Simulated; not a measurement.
**Single-point calculation, with input and output: Eu2Pd6B (part 1 of 2)**

The run: single-point calculation of Eu2Pd6B (18 atoms in the cell). Method and program: DFT PBEsol, scalar-relativistic, plane waves, PAW, spin-polarised.

The structure derives from a Materials Project entry. It belongs to a series of runs on one base structure; here: all 4 sites taken by Eu. Figures and captions count atoms from 1; the log counts them from 0 in places.

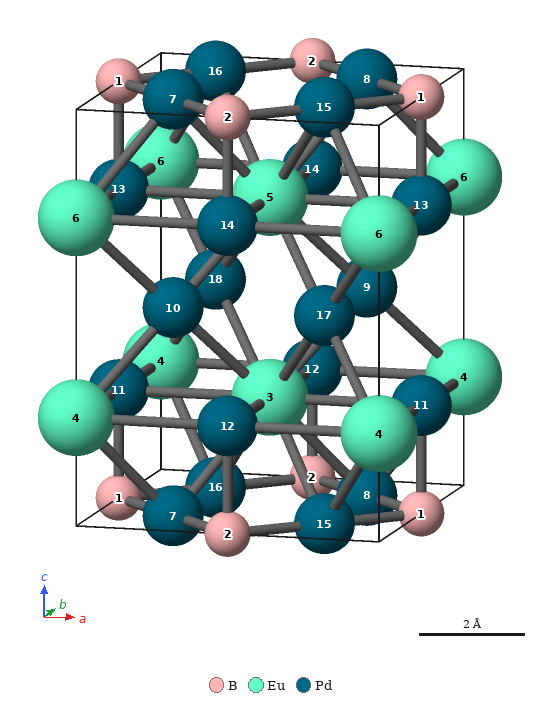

**Figure 1.** The structure (ball-and-stick view of the cell of the calculation, seen slightly off an axis; atoms are numbered from 1 in the order of the input). An atom can appear more than once, as a periodic image.

### Results in brief

```json
{"quantity": "outcome", "value": "converged"}
{"quantity": "space group (tolerance 0.01 Å)", "value": "P4/mmm (123)"}
{"quantity": "electrons treated", "value": "290"}
{"quantity": "free energy", "value": "−117854.3282 eV"}
{"quantity": "Fermi energy", "value": "18.111 eV"}
{"quantity": "gap on the k-point mesh", "value": "none (metallic)"}
{"quantity": "net moment of the cell", "value": "26.81 μB"}
{"quantity": "integrated absolute moment", "value": "27.22 μB"}
{"quantity": "pressure", "value": "0.05 GPa"}
{"quantity": "largest force (length of the vector)", "value": "0.021 eV/Å"}
{"quantity": "hardware", "value": "8 threads of Arm Neoverse V1, 24 GiB of memory available, shared host"}
{"quantity": "wall time", "value": "49 s (CPU time 6.2 min)"}
{"quantity": "peak memory", "value": "3 GiB"}
```

The electronic state found may not be the lowest one.

### Input
```yaml
crystal:
  lattice:
    - [-4.2527045419, 4.2527045419, 0.0]
    - [4.2527045419, 4.2527045419, 0.0]
    - [0.0, 0.0, -8.1095998392]
  atoms:
    - { symbol: B, position: [0.0, 0.5, 0.0] }
    - { symbol: B, position: [0.5, 0.0, 0.0] }
    - { symbol: Eu, position: [0.5, 0.5, 0.2601036654], spin: 7.16 }
    - { symbol: Eu, position: [0.0, 0.0, 0.2601036654], spin: 7.16 }
    - { symbol: Eu, position: [0.5, 0.5, 0.7398963346], spin: 7.16 }
    - { symbol: Eu, position: [0.0, 0.0, 0.7398963346], spin: 7.16 }
    - { symbol: Pd, position: [0.25, 0.25, 0.0] }
    - { symbol: Pd, position: [0.75, 0.75, 0.0] }
    - { symbol: Pd, position: [0.75, 0.75, 0.5] }
    - { symbol: Pd, position: [0.25, 0.25, 0.5] }
    - { symbol: Pd, position: [0.0, 0.5, 0.2594142184] }
    - { symbol: Pd, position: [0.5, 0.0, 0.2594142184] }
    - { symbol: Pd, position: [0.0, 0.5, 0.7405857816] }
    - { symbol: Pd, position: [0.5, 0.0, 0.7405857816] }
    - { symbol: Pd, position: [0.75, 0.25, 0.0] }
    - { symbol: Pd, position: [0.25, 0.75, 0.0] }
    - { symbol: Pd, position: [0.75, 0.25, 0.5] }
    - { symbol: Pd, position: [0.25, 0.75, 0.5] }
basis:
  ecutwfc: 420
kpoints:
  mp_grid: { grid: [4, 4, 4] }
hamiltonian:
  xc: pbesol
scf:
  occupations: { method: gaussian, width: 0.05 }
  lower_state_search: "off"
output:
  forces: true
  stress: true
  eigenvalues: true
  populations: true
  hubbard: { sites: [{ species: Eu, l: f }] }
magnetization:
  spin_polarized: true
```

Run as:
```bash
dft run input.yaml --threads 8 --pin off --max-ram 14336MiB --backend cpu --events-out ev --progress --plain --runs-dir out
```

### What the program printed
```
Eu: projections on atomic orbitals take those of the free atom [Kr 4d10] 4f7 5s2 5p6 5d0 6s2, of charge +0.00 (hamiltonian.pseudopotentials.projection_atoms); the dataset's partial waves leave at most 1.0e-3 of an orbital's norm unspanned inside its sphere
Engine: dft, aarch64-unknown-linux-gnu
Pseudopotentials: kind: paw
Pseudopotential: B, paw, valence charge 3, recommended cutoff 420 eV (normal), B.paw
Pseudopotential: Eu, paw, valence charge 17, recommended cutoff 420 eV (normal), Eu.paw
Pseudopotential: Pd, paw, valence charge 18, recommended cutoff 420 eV (normal), Pd.paw
Functional definition: PBEsol
  exchange = pbesol_x
  correlation = pbesol_c
Crystal: 18 atoms, lattice volume = 293.332 Å³
Basis set: ecut = 420 eV, 5759 PW (Γ), exchange–correlation on 90×90×120 points (8 copies of the dense FFT grid, shifted against one another)
Bands: 192, of which v1, the nominal top of the filled ones, is band 145 counted from 1 (144 counted from 0)
Symmetry: 32 space group operations
Space group: P4/mmm (ITA 123), of the structure as read, at distance tolerance 6.6e-5 Å
Magnetic group: BNS 123.339 (UNI 999), of the structure as read, at distance tolerance 6.6e-5 Å
k-points: 18 of 64
Non-local potential: B, projectors of the file, l = 0: 2, l = 1: 2, l = 2: 1
Non-local potential: Eu, projectors of the file, l = 0: 3, l = 1: 2, l = 2: 2, l = 3: 3
Non-local potential: Pd, projectors of the file, l = 0: 2, l = 1: 2, l = 2: 2, l = 3: 1
PAW form: soft (Blöchl's): semilocal exchange-correlation on the pseudo side does not see the compensation charge
PAW frozen core: B, regenerated for the run's functional, and the local potential with it (the file was generated under x = pbe(κ = 0.804, μ = 0.2195149727645171), c = pbe(β = 0.06672455060314922))
PAW frozen core: Eu, regenerated for the run's functional, and the local potential with it (the file was generated under x = pbe(κ = 0.804, μ = 0.2195149727645171), c = pbe(β = 0.06672455060314922))
PAW frozen core: Pd, regenerated for the run's functional, and the local potential with it (the file was generated under x = pbe(κ = 0.804, μ = 0.2195149727645171), c = pbe(β = 0.06672455060314922))
PAW one-centre angular grid: B, 110 points (default); XC on 64 Gauss nodes
PAW one-centre angular grid: Eu, 590 points (default); XC on 64 Gauss nodes
PAW one-centre angular grid: Pd, 590 points (default); XC on 64 Gauss nodes
Initial density: superposition of atomic densities (chi_scale 0.1, normalization cell)
Starting moments: Σ|m| = 28.64 μB on 4 of 18 sites
Initial wavefunctions: pseudopotential atomic-orbital guess
Functional: x = pbesol(κ = 0.804, μ = 0.12345679012345678), c = pbesol(β = 0.046)
SCF iter   1: F=—  HF=-117898.006145 eV  |F-HF|=—  |Δ(HF+E_count)|=         —  Δρ=2.88e-1 (↑2.88e-1 ↓2.60e-1)  dr2=1.17e3  dr2_m=1.48e1  M=19.796 μB ∫|m|=19.801 μB  β_m=0.30  ethr=3.10e-3  ⟨swp⟩=5.8  Hψ=24113  notcnv=0  defer=129
preconditioner: auto → Kerker (q_TF=auto, 2.723 Å⁻¹)  [metal: Δε(μ)=0.001 eV  Ē_g=7.677 eV  σ=0.050 eV  W_gap=0.01  n_scr=98 (ndim 8)  ℏωp=29.6 eV  f_vac=0.000  D(μ)=108.62/eV (n_scr^D=2724)]
spin=Collinear: Kerker preconditioning applied to the charge; magnetization (m = ρ↑ − ρ↓) channel mixes plain (no charge-response kernel on spin).
SCF iter   2: F=—  HF=-118029.729478 eV  |F-HF|=—  |Δ(HF+E_count)|=    1.32e2  Δρ=5.71e-1 (↑5.71e-1 ↓2.29e-1)  dr2=1.79e3  dr2_m=9.10e1  M=4.000 μB ∫|m|=4.240 μB  β_m=0.30  ethr=3.10e-3  ⟨swp⟩=6.4  Hψ=16659  notcnv=0  defer=1074
SCF iter   3: F=—  HF=-117846.019786 eV  |F-HF|=—  |Δ(HF+E_count)|=    1.84e2  Δρ=2.21e-1 (↑2.21e-1 ↓2.19e-1)  dr2=7.35e0  dr2_m=1.29e2  M=26.695 μB ∫|m|=27.366 μB  β_m=1.00  ethr=3.10e-3  ⟨swp⟩=4.3  Hψ=13511  notcnv=0  defer=991
SCF iter   4: F=—  HF=-117815.978570 eV  |F-HF|=—  |Δ(HF+E_count)|=    3.00e1  Δρ=6.45e-2 (↑6.45e-2 ↓2.27e-2)  dr2=1.07e1  dr2_m=4.26e0  M=27.886 μB ∫|m|=28.789 μB  β_m=1.00  ethr=2.53e-3  ⟨swp⟩=3.2  Hψ=14100  notcnv=0  defer=962
SCF iter   5: F=—  HF=-117828.514941 eV  |F-HF|=—  |Δ(HF+E_count)|=    1.25e1  Δρ=7.41e-2 (↑7.41e-2 ↓1.25e-2)  dr2=1.90e1  dr2_m=3.67e0  M=24.408 μB ∫|m|=25.092 μB  β_m=0.30  ethr=2.53e-3  ⟨swp⟩=4.5  Hψ=14536  notcnv=0  defer=1013
Mixer restart at iter 5: flushing history
spin-set hold released at iteration 5 (site moments contracting): the magnetisation degrees of freedom join the quasi-Newton model from the next iteration; the mixer history was flushed
SCF iter   6: F=—  HF=-117845.873189 eV  |F-HF|=—  |Δ(HF+E_count)|=    1.74e1  Δρ=6.93e-2 (↑6.93e-2 ↓1.06e-2)  dr2=1.74e1  dr2_m=2.71e0  M=28.080 μB ∫|m|=28.632 μB  β_m=0.34  ethr=2.53e-3  ⟨swp⟩=4.4  Hψ=16754  notcnv=0  defer=950
SCF iter   7: F=—  HF=-117849.626541 eV  |F-HF|=—  |Δ(HF+E_count)|=    3.75e0  Δρ=6.14e-2 (↑6.14e-2 ↓9.94e-3)  dr2=1.05e1  dr2_m=3.00e0  M=24.782 μB ∫|m|=25.403 μB  β_m=0.29  ethr=2.53e-3  ⟨swp⟩=5.9  Hψ=16640  notcnv=0  defer=1016
SCF iter   8: F=—  HF=-117854.255140 eV  |F-HF|=—  |Δ(HF+E_count)|=    4.63e0  Δρ=2.70e-2 (↑2.70e-2 ↓6.55e-3)  dr2=3.45e0  dr2_m=3.51e-1  M=27.530 μB ∫|m|=27.967 μB  β_m=0.32  ethr=2.53e-3  ⟨swp⟩=3.8  Hψ=11611  notcnv=0  defer=980
SCF iter   9: F=—  HF=-117854.306635 eV  |F-HF|=—  |Δ(HF+E_count)|=   5.15e-2  Δρ=4.92e-3 (↑4.92e-3 ↓4.32e-3)  dr2=3.05e-1  dr2_m=1.21e-2  M=26.869 μB ∫|m|=27.379 μB  β_m=0.48  ethr=1.19e-3  ⟨swp⟩=3.5  Hψ=9322  notcnv=0  defer=994
SCF iter  10: F=—  HF=-117854.340980 eV  |F-HF|=—  |Δ(HF+E_count)|=   3.43e-2  Δρ=6.70e-3 (↑6.70e-3 ↓1.83e-3)  dr2=2.44e-1  dr2_m=1.98e-2  M=26.894 μB ∫|m|=27.418 μB  β_m=0.42  ethr=1.05e-4  ⟨swp⟩=4.4  Hψ=12608  notcnv=0  defer=1002
SCF iter  11: F=—  HF=-117854.326997 eV  |F-HF|=—  |Δ(HF+E_count)|=   1.40e-2  Δρ=2.90e-3 (↑2.90e-3 ↓7.70e-4)  dr2=1.13e-2  dr2_m=8.08e-3  M=26.790 μB ∫|m|=27.192 μB  β_m=0.71  ethr=8.40e-5  ⟨swp⟩=3.3  Hψ=8979  notcnv=0  defer=998
SCF iter  12: F=—  HF=-117854.333812 eV  |F-HF|=—  |Δ(HF+E_count)|=   6.82e-3  Δρ=5.72e-3 (↑5.72e-3 ↓6.54e-4)  dr2=9.08e-2  dr2_m=2.31e-2  M=26.734 μB ∫|m|=27.107 μB  β_m=0.71  ethr=3.91e-6  ⟨swp⟩=3.5  Hψ=12483  notcnv=0  defer=984
SCF iter  13: F=—  HF=-117854.330022 eV  |F-HF|=—  |Δ(HF+E_count)|=   3.79e-3  Δρ=2.62e-3 (↑2.62e-3 ↓4.76e-4)  dr2=2.04e-2  dr2_m=4.76e-3  M=26.785 μB ∫|m|=27.169 μB  β_m=0.66  ethr=3.91e-6  ⟨swp⟩=2.7  Hψ=9016  notcnv=0  defer=986
SCF iter  14: F=—  HF=-117854.328777 eV  |F-HF|=—  |Δ(HF+E_count)|=   1.24e-3  Δρ=1.09e-3 (↑1.09e-3 ↓2.10e-4)  dr2=3.45e-3  dr2_m=8.43e-4  M=26.806 μB ∫|m|=27.199 μB  β_m=0.83  ethr=3.91e-6  ⟨swp⟩=2.2  Hψ=7419  notcnv=0  defer=990
SCF iter  15: F=—  HF=-117854.328488 eV  |F-HF|=—  |Δ(HF+E_count)|=   2.89e-4  Δρ=1.67e-4 (↑1.67e-4 ↓1.15e-4)  dr2=2.42e-4  dr2_m=1.92e-5  M=26.814 μB ∫|m|=27.214 μB  β_m=0.78  ethr=1.19e-6  ⟨swp⟩=2.0  Hψ=7756  notcnv=0  defer=988
SCF iter  16: F=—  HF=-117854.328464 eV  |F-HF|=—  |Δ(HF+E_count)|=   2.46e-5  Δρ=8.35e-5 (↑8.35e-5 ↓3.47e-5)  dr2=5.55e-5  dr2_m=3.60e-6  M=26.814 μB ∫|m|=27.215 μB  β_m=0.70  ethr=8.33e-8  ⟨swp⟩=2.1  Hψ=10095  notcnv=0  defer=988
SCF iter  17: F=—  HF=-117854.328204 eV  |F-HF|=—  |Δ(HF+E_count)|=   2.60e-4  Δρ=7.85e-5 (↑7.85e-5 ↓1.36e-5)  dr2=2.59e-5  dr2_m=4.05e-6  M=26.815 μB ∫|m|=27.218 μB  β_m=0.82  ethr=1.91e-8  ⟨swp⟩=2.0  Hψ=9306  notcnv=0  defer=989
SCF iter  18: F=—  HF=-117854.328202 eV  |F-HF|=—  |Δ(HF+E_count)|=   1.88e-6  Δρ=1.19e-5 (↑1.19e-5 ↓8.00e-6)  dr2=2.32e-6  dr2_m=2.83e-8  M=26.814 μB ∫|m|=27.216 μB  β_m=0.70  ethr=8.92e-9  ⟨swp⟩=1.8  Hψ=6598  notcnv=0  defer=989
SCF iter  19: F=—  HF=-117854.328202 eV  |F-HF|=—  |Δ(HF+E_count)|=   3.24e-7  Δρ=3.15e-6 (↑3.15e-6 ↓2.38e-6)  dr2=2.90e-7  dr2_m=3.57e-9  M=26.814 μB ∫|m|=27.216 μB  β_m=0.85  ethr=8.02e-10  ⟨swp⟩=2.2  Hψ=9300  notcnv=0  defer=989
SCF iter  20: F=-117854.328201 eV  HF=-117854.328201 eV  |F-HF|=1.23e-8  |Δ(HF+E_count)|=   3.43e-8  Δρ=7.10e-7 (↑7.10e-7 ↓6.01e-7)  dr2=1.49e-8  dr2_m=1.78e-10  M=26.814 μB ∫|m|=27.216 μB  ethr=3.45e-11  ⟨swp⟩=12.3  Hψ=32986  notcnv=0
SCF 1 converged in 20 iterations: F = -117854.328201 eV  dr2 = 1.49e-8
  greatest PAW one-centre occupation: 1.001 electrons in one spin orbital (limit 2), on the Eu atom at site 5 (counted from 0), in its partial waves of l = 0
```

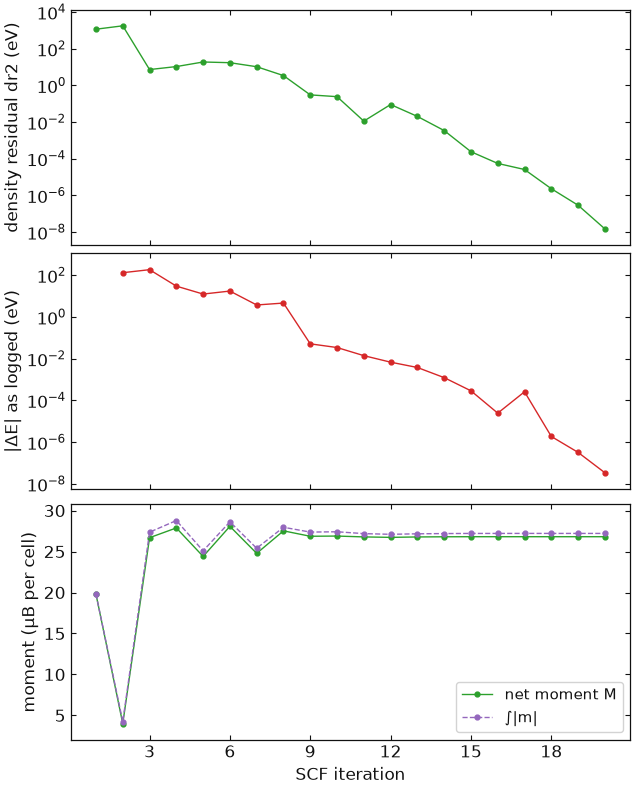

**Figure 2.** Convergence of the self-consistent field: density residual dr2, size of the energy change and magnetic moment against the SCF iteration. The residual comes down, with one marked jump up, by a factor of about 8, at step 12. The net moment goes from 19.8 to 26.8 μB per cell, with excursions between 4.0 and 28.1 on the way.

```
SCF converged after 20 iterations
Magnetization: 26.8143 μB (158.4072 up, 131.5928 down)
Absolute magnetization: 27.2249 μB (∫|ρ↑−ρ↓|, with the PAW one-centre terms)
Spin contamination: 0.1772 ħ² per cell (⟨S²⟩ above its minimum at these occupations)
Per-site moments (μB) at R_I (Å): [(-0.0020112104946955153, 0.8677950203269188), (-0.0020112104946959906, 0.8677950203269188), (6.515783661060745, 1.1888448476662856), (6.515783661060745, 1.1888448476662856), (6.515783661060745, 1.1888448476662856), (6.515783661060744, 1.1888448476662856), (0.014079242623916372, 0.8771203117668751), (0.014079242623916587, 0.8771203117668751), (-0.020489014627254897, 1.1888448476662856), (-0.02048901462725497, 1.1888448476662856), (-0.01060964678774519, 0.867795020326919), (-0.0106096467877449, 0.867795020326919), (-0.010609646787745161, 0.8677950203269188), (-0.010609646787745185, 0.8677950203269188), (0.014079242623915899, 0.8771203117668751), (0.014079242623916263, 0.8771203117668751), (-0.02048901462725545, 1.1888448476662856), (-0.020489014627255265, 1.1888448476662856)]
Free energy (F): -117854.328201 eV
Harris-Foulkes:  -117854.328201 eV  (|F-HF|=1.23e-8)
Internal energy: -117854.297754 eV  (E = F + TS)
E sigma→0 (E₀):  -117854.312978 eV
Entropy (-TS):   -0.030447 eV (-1.692 meV/atom)
Fermi energy:    18.110684 eV
--- Per-component energies (eV) ---
  E_band       = -1641.459725
  E_kinetic    = 7719.630537
  E_local      = -29498.858949  (includes V_loc(G=0)·N_el)
  E_nonlocal   = 4497.757007
  E_hartree    = 11958.225840
  E_xc         = -2804.551760
  E_vxc        = -3451.799086  (∫ρ·V_xc dr)
  E_paw        = -69492.705614  (= ΣΔE_a)
  E_vpaw       = -4824.640748  (= ΣTr[D̂ρ^β])
  E_aug_tail   = 0.002445  (compensation charges beyond the density's cutoff)
  E_ewald      = -40239.804297
  E_core_change = 6.007035  (= ΣΔE_core)
  E_smearing   = -0.030447  (= −TS)
  E_closure    = -0.000000  (closes the sum)
  Σ components = -117854.328201   (vs F -117854.328201, Δ=0.00e0)
--- Forces (eV/Å), atoms counted from 1 ---
  atom   1  B      0.00000000    -0.00000000     0.00000000
  atom   2  B      0.00000000    -0.00000000    -0.00000000
  atom   3  Eu    -0.00000000    -0.00000000     0.02140674
  atom   4  Eu    -0.00000000    -0.00000000     0.02140674
  atom   5  Eu    -0.00000000    -0.00000000    -0.02140674
  atom   6  Eu    -0.00000000    -0.00000000    -0.02140674
  atom   7  Pd     0.00000000     0.00000000     0.00000000
  atom   8  Pd     0.00000000     0.00000000     0.00000000
  atom   9  Pd     0.00000000    -0.00000000     0.00000000
  atom  10  Pd     0.00000000    -0.00000000     0.00000000
  atom  11  Pd     0.00000000     0.00000000    -0.01138706
  atom  12  Pd     0.00000000     0.00000000    -0.01138706
  atom  13  Pd     0.00000000    -0.00000000     0.01138706
  atom  14  Pd     0.00000000    -0.00000000     0.01138706
  atom  15  Pd     0.00000000     0.00000000     0.00000000
  atom  16  Pd     0.00000000     0.00000000     0.00000000
  atom  17  Pd     0.00000000     0.00000000     0.00000000
  atom  18  Pd     0.00000000     0.00000000     0.00000000
  max |Σ_I F_I| component: 1.19e-18 eV/Å
--- Stress (GPa, compression-positive) ---
        0.035799       0.000000       0.000000
       -0.000000       0.035799       0.000000
        0.000000       0.000000       0.073289
  P = ⅓ Tr σ = 0.0483 GPa (0.483 kbar)
--- Band table (eV; the first three rows and the last of 36) ---
```
